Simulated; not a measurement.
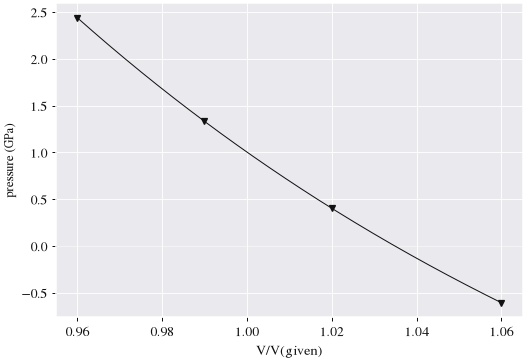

The picture above shows the pressure against V/V(given).

Calculation: periodic Kohn-Sham DFT of a crystal at fixed atoms, scaled to the stated factor times the given cell; pressure positive in compression. Level: LDA.

> For which of these solids was it computed?
A. As, R-3m (No. 166), 21.3 Å³/atom
B. RbCl, Pm-3m (No. 221), 26.2 Å³/atom
C. MoS₂, P6_3/mmc (No. 194), 17.7 Å³/atom

B, RbCl: pressure from −0.606 GPa to 2.441 GPa. The others give: As, pressure from −5.401 GPa to 3.796 GPa; MoS₂, pressure from −7.3 GPa to 12.6 GPa.

For As, limits of the calculation: PAW files made with PBE; no gap: field gradients move with the k mesh; the atomic fractions, and in a volume scan the shape, are frozen while scaling, which makes layered, chain and framework solids too stiff.

For MoS₂, limits of the calculation: PAW files made with PBE; field gradient without spin-orbit coupling on heavy atoms; the atomic fractions, and in a volume scan the shape, are frozen while scaling, which makes layered, chain and framework solids too stiff.

For RbCl, limits of the calculation: PAW files made with PBE.

Cost: 20 timed runs behind this (inputs of 2 to 6 atoms) took 2.1 to 16 s of wall time each (median 4.2 s), on 1 to 2 threads of Arm Neoverse V1. Launch command of the longest: `dft run input.yaml --threads 1 --pin off --max-ram 3072MiB --backend cpu --events-out ev --progress --plain --runs-dir out`. The hosts were shared, and the program was a development build.
